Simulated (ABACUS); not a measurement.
## Electronic-structure run of VO2 (part 1 of 3)

- system: VO2 (3 atoms in the cell)
- method: Kohn-Sham DFT of a periodic cell, PBE, SG15 ONCV 1.2 PBE, spin-polarised (ABACUS 3.10.1)

The structure derives from a Materials Project entry.

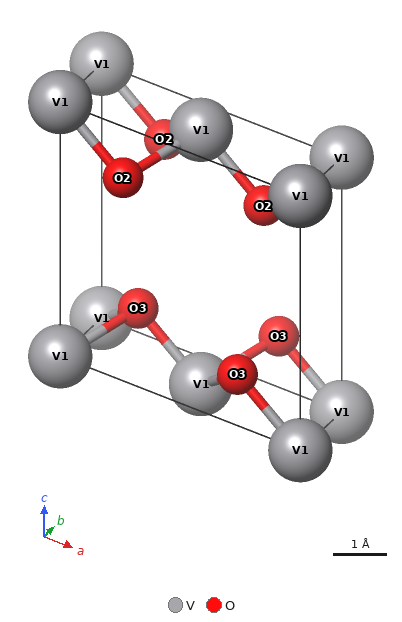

The input geometry (ball-and-stick view of the cell 2 times as large as that of the calculation, set on its symmetry axes, seen slightly off an axis; atoms are numbered from 1 in the order of the input). Near neighbours in the crystal (not all of them lie inside the picture): V has 6 O at 1.89 to 2.02 Å; O has 3 V at 1.89 to 2.02 Å.

Results in brief

| quantity | value |
| --- | --- |
| outcome | converged |
| space group (tolerance 0.01 Å) | C2/m (12) |
| electrons treated | 25 |
| free energy | −2807.1286 eV |
| Fermi energy of the self-consistent step | 7.482 eV |
| gap on the k-point mesh | none (metallic) |
| net moment of the cell | 1.00 μB |
| integrated absolute moment | 1.24 μB |
| pressure | −6.32 GPa |
| largest force (length of the vector) | 0.450 eV/Å |
| hardware | 4 threads of Intel Xeon @ 2.90GHz (Ice Lake), 16 GiB of memory available, shared host |
| wall time | 62 s (CPU time 4.1 min) |
| peak memory | 0.8 GiB |

Remarks

Points of doubt noted for this run: home made orbitals.

Input
```
INPUT_PARAMETERS
suffix              VO2
calculation         scf
basis_type          lcao
pseudo_dir          ./
orbital_dir         ./
symmetry            1
dft_functional      pbe
ecutwfc             100
pseudo_rcut         10
nspin               2
nbands              24
ks_solver           genelpa
smearing_method     fd
smearing_sigma      0.00367493
scf_thr             1e-07
scf_nmax            100
mixing_type         broyden
mixing_beta         0.4
cal_force           1
cal_stress          1
out_mul             1
out_chg             1
```

File STRU
```
ATOMIC_SPECIES
V 50.9415 V_ONCV_PBE-1.2.upf
O 15.9990 O_ONCV_PBE-1.2.upf

NUMERICAL_ORBITAL
V_confined-atom_7au_4s3p3d1f.orb
O_confined-atom_6au_3s3p2d1f.orb

LATTICE_CONSTANT
1.8897261246

LATTICE_VECTORS
2.5120750000 -1.5335970000 0.0000000000
2.5120750000 1.5335970000 0.0000000000
-1.5529080000 0.0000000000 4.8032290000

ATOMIC_POSITIONS
Cartesian

V
0.0
1
0.0000000000 0.0000000000 0.0000000000 1 1 1 mag 2

O
0.0
2
0.0740250953 0.0000000000 3.8373957127 1 1 1 mag 0
3.3972169047 0.0000000000 0.9658332873 1 1 1 mag 0
```

File KPT
```
K_POINTS
0
Gamma
9 9 6 0 0 0
```

Run as:
```bash
OMP_NUM_THREADS=1 mpirun -np 4 abacus > log
```

Output
```
ABACUS v3.10.1

               Atomic-orbital Based Ab-initio Computation at UStc

 ------------------------------------------------------------------------------------

 READING GENERAL INFORMATION
                           global_out_dir = OUT.VO2/
                           global_in_card = INPUT
                               pseudo_dir = ./
                              orbital_dir = ./
                                    DSIZE = 4
                                    GSIZE = 1

 READING UNITCELL INFORMATION
                                    ntype = 2
                  lattice constant (Bohr) = 1.88973
              lattice constant (Angstrom) = 1

 READING ATOM TYPE 1
                               atom label = V
                      L=0, number of zeta = 4
                      L=1, number of zeta = 3
                      L=2, number of zeta = 3
                      L=3, number of zeta = 1
             number of atom for this type = 1
               magnetization of element 1 = 2

 READING ATOM TYPE 2
                               atom label = O
                      L=0, number of zeta = 3
                      L=1, number of zeta = 3
                      L=2, number of zeta = 2
                      L=3, number of zeta = 1
             number of atom for this type = 2
               magnetization of element 2 = 0

                        TOTAL ATOM NUMBER = 3
CARTESIAN COORDINATES ( UNIT =       1.889726124600 Bohr ).
    atom                   x                   y                   z     mag                  vx                  vy                  vz
tauc_V1            0.0000000000        0.0000000000        0.0000000000  2.0000        0.0000000000        0.0000000000        0.0000000000
tauc_O1            0.0740250953        0.0000000000        3.8373957127  0.0000        0.0000000000        0.0000000000        0.0000000000
tauc_O2            3.3972169047        0.0000000000        0.9658332873  0.0000        0.0000000000        0.0000000000        0.0000000000

                          Volume (Bohr^3) = 249.749
                             Volume (A^3) = 37.0089

 Lattice vectors: (Cartesian coordinate: in unit of a_0)
             +2.51207             -1.5336                  +0
             +2.51207             +1.5336                  +0
             -1.55291                  +0            +4.80323
 Reciprocal vectors: (Cartesian coordinate: in unit of 2 pi/a_0)
            +0.199039           -0.326031          +0.0643502
            +0.199039           +0.326031          +0.0643502
                   -0                  -0           +0.208193
 The esolver type has been set to : ksdft_lcao

                PAO radial cut off (Bohr) = 10

 Read in pseudopotential file is V_ONCV_PBE-1.2.upf
                     pseudopotential type = NC
          exchange-correlation functional = PBE
                 nonlocal core correction = 0
                        valence electrons = 13
                                     lmax = 2
                           number of zeta = 0
                     number of projectors = 6
                           L of projector = 0
                           L of projector = 0
                           L of projector = 1
                           L of projector = 1
                           L of projector = 2
                           L of projector = 2
                PAO radial cut off (Bohr) = 10

 Read in pseudopotential file is O_ONCV_PBE-1.2.upf
                     pseudopotential type = NC
          exchange-correlation functional = PBE
                 nonlocal core correction = 0
                        valence electrons = 6
                                     lmax = 1
                           number of zeta = 0
                     number of projectors = 4
                           L of projector = 0
                           L of projector = 0
                           L of projector = 1
                           L of projector = 1
     initial pseudo atomic orbital number = 0
 The readin total magnetization is 2

 SETUP THE ELECTRONS NUMBER
             electron number of element V = 13
       total electron number of element V = 13
             electron number of element O = 6
       total electron number of element O = 12
            AUTOSET number of electrons:  = 25
                           occupied bands = 13
                                   NLOCAL = 93
                                   NBANDS = 24
                                   NBANDS = 24
                                   NLOCAL = 93

%%%%%%%%%%%%%%%%%%%%%%%%%%%%%%%%%%%%%%%%%%%%%%%%%%%%%%%%%%%%%%%%%%%%%%%%%%%%%%%%%%%%%%%%%%%%%%%%%%%%%%%%%%
 Warning: the number of valence electrons in pseudopotential > 5 for V: [Ar] 3d3 4s2
 Pseudopotentials with additional electrons can yield (more) accurate outcomes, but may be less efficient.
 If you're confident that your chosen pseudopotential is appropriate, you can safely ignore this warning.
%%%%%%%%%%%%%%%%%%%%%%%%%%%%%%%%%%%%%%%%%%%%%%%%%%%%%%%%%%%%%%%%%%%%%%%%%%%%%%%%%%%%%%%%%%%%%%%%%%%%%%%%%%

 SETUP THE PLANE WAVE BASIS
 energy cutoff for charge/potential (unit:Ry) = 400
            fft grid for charge/potential = [ 36, 36, 64 ]
                        fft grid division = [ 4, 4, 4 ]
        big fft grid for charge/potential = [ 9, 9, 16 ]
                                     nbxx = 324
                                     nrxx = 20736

 SETUP PLANE WAVES FOR CHARGE/POTENTIAL
                    number of plane waves = 33787
                         number of sticks = 881

 PARALLEL PW FOR CHARGE/POTENTIAL
     PROC   COLUMNS(POT)             PW
        1            220           8447
        2            220           8447
        3            221           8448
        4            220           8445
 --------------- sum -------------------
        4            881          33787
                            number of |g| = 6085
                                  max |g| = 36.1768
                                  min |g| = 0.150053

----------- Double Check Mixing Parameters Begin ------------
mixing_type: broyden
mixing_beta: 0.4
mixing_gg0: 1
mixing_gg0_min: 0.1
mixing_beta_mag: 1.6
mixing_gg0_mag: 0
mixing_ndim: 8
----------- Double Check Mixing Parameters End ------------

 LATTICE VECTORS: (CARTESIAN COORDINATE: IN UNIT OF A0)
             +2.51207             -1.5336                  +0
             +2.51207             +1.5336                  +0
             -1.55291                  +0            +4.80323
                       right hand lattice = 1
                                   NORM_A = 2.9432
                                   NORM_B = 2.9432
                                   NORM_C = 5.04802
                           ALPHA (DEGREE) = 105.222
                           BETA  (DEGREE) = 105.222
                           GAMMA (DEGREE) = 62.8073

 The lattice vectors have been changed (STRU_SIMPLE.cif)

(for optimal symmetric configuration:)
                             BRAVAIS TYPE = 13
                     BRAVAIS LATTICE NAME = 13. Monoclinic A (base-center)
                                    ibrav = 13
                                    IBRAV = 13
                                  BRAVAIS = BASE CENTERED MONOLINIC CELL
                       LATTICE CONSTANT A = 5.02415
                                B/A RATIO = 0.61049
                                C/A RATIO = 1.94247
                                COS(BETA) = -0.870498
Original cell was already a primitive cell.
                        ROTATION MATRICES = 4
              PURE POINT GROUP OPERATIONS = 4
                   SPACE GROUP OPERATIONS = 4
                                       C2 = 1
                                       C3 = 0
                                       C4 = 0
                                       C6 = 0
                                       S1 = 1
                                       S3 = 0
                                       S4 = 0
                                       S6 = 0
                              POINT GROUP = C_2h
                                       C2 = 1
                                       C3 = 0
                                       C4 = 0
                                       C6 = 0
                                       S1 = 1
                                       S3 = 0
                                       S4 = 0
                                       S6 = 0
               POINT GROUP IN SPACE GROUP = C_2h

 SETUP K-POINTS
                                    nspin = 2
                   Input type of k points = Monkhorst-Pack(Gamma)
                                   nkstot = 486
                       right hand lattice = 1
(for reciprocal lattice: )
                             BRAVAIS TYPE = 13
                     BRAVAIS LATTICE NAME = 13. Monoclinic A (base-center)
                                    ibrav = 13
                       right hand lattice = 1
(for k-lattice: )
                             BRAVAIS TYPE = 13
                     BRAVAIS LATTICE NAME = 13. Monoclinic A (base-center)
                                    ibrav = 13
                       right hand lattice = 1
                        ROTATION MATRICES = 4
                               nkstot_ibz = 140
K-POINTS REDUCTION ACCORDING TO SYMMETRY
     IBZ    DIRECT_X    DIRECT_Y    DIRECT_Z  WEIGHT  ibz2bz
       1  0.00000000  0.00000000  0.00000000  0.0021       0
       2  0.11111111  0.00000000  0.00000000  0.0082       1
       3  0.22222222  0.00000000  0.00000000  0.0082       2
       4  0.33333333  0.00000000  0.00000000  0.0082       3
       5  0.44444444  0.00000000  0.00000000  0.0082       4
       6  0.11111111  0.11111111  0.00000000  0.0041      10
       7  0.22222222  0.11111111  0.00000000  0.0082      11
       8  0.33333333  0.11111111  0.00000000  0.0082      12
       9  0.44444444  0.11111111  0.00000000  0.0082      13
      10 -0.11111111  0.44444444  0.00000000  0.0082      14
      11 -0.11111111  0.33333333  0.00000000  0.0082      15
      12 -0.11111111  0.22222222  0.00000000  0.0082      16
      13 -0.11111111  0.11111111  0.00000000  0.0041      17
      14  0.22222222  0.22222222  0.00000000  0.0041      20
      15  0.33333333  0.22222222  0.00000000  0.0082      21
      16  0.44444444  0.22222222  0.00000000  0.0082      22
      17 -0.22222222  0.44444444  0.00000000  0.0082      23
      18 -0.22222222  0.33333333  0.00000000  0.0082      24
      19 -0.22222222  0.22222222  0.00000000  0.0041      25
      20  0.33333333  0.33333333  0.00000000  0.0041      30
      21  0.44444444  0.33333333  0.00000000  0.0082      31
      22 -0.33333333  0.44444444  0.00000000  0.0082      32
      23 -0.33333333  0.33333333  0.00000000  0.0041      33
      24  0.44444444  0.44444444  0.00000000  0.0041      40
      25 -0.44444444  0.44444444  0.00000000  0.0041      41
      26  0.00000000  0.00000000  0.16666667  0.0041      81
      27  0.11111111  0.00000000  0.16666667  0.0082      82
      28  0.22222222  0.00000000  0.16666667  0.0082      83
      29  0.33333333  0.00000000  0.16666667  0.0082      84
      30  0.44444444  0.00000000  0.16666667  0.0082      85
[... 110 further k points ...]

                               nkstot now = 140
[... K-POINTS DIRECT COORDINATES: 140 rows ...]

           k-point number in this process = 140
       minimum distributed K point number = 140
[... stars of the k points ...]
                             nks(nspin=2) = 280
                          nkstot(nspin=2) = 280

[... K-POINTS CARTESIAN COORDINATES: 280 rows ...]

[... K-POINTS DIRECT COORDINATES: 280 rows ...]

 SETUP PLANE WAVES FOR WAVE FUNCTIONS
     energy cutoff for wavefunc (unit:Ry) = 100
              fft grid for wave functions = [ 36, 36, 64 ]
                    number of plane waves = 5665
                         number of sticks = 267

 PARALLEL PW FOR WAVE FUNCTIONS
     PROC   COLUMNS(POT)             PW
        1             66           1414
        2             67           1417
        3             67           1417
        4             67           1417
 --------------- sum -------------------
        4            267           5665

 SET NONLOCAL PSEUDOPOTENTIAL PROJECTORS
 SET NONLOCAL PSEUDOPOTENTIAL PROJECTORS
 max number of nonlocal projetors among all species is 6

 -------------------------------------------
 SELF-CONSISTENT
 -------------------------------------------

 SETUP SEARCHING RADIUS FOR PROGRAM TO SEARCH ADJACENT ATOMS
                  longest orb rcut (Bohr) = 7
   longest nonlocal projector rcut (Bohr) = 2.06
                     search radius (Bohr) = 18.1
              searching radius is (Bohr)) = 18.1
         searching radius unit is (Bohr)) = 1.89
                         PeriodicBoundary = 1
                        Radius(unit:lat0) = 9.59
                                   glayer = [ 5, 5, 3 ]
                             glayer_minus = [ 4, 4, 2 ]

Find the coordinate range of the input atom(unit:lat0).
                                  min_tau = [ -23.2, -12.3, -9.61 ]
                                  max_tau = [ 26.6, 12.3, 13.4 ]
                                BoxNumber = [ 9, 9, 5 ]
```
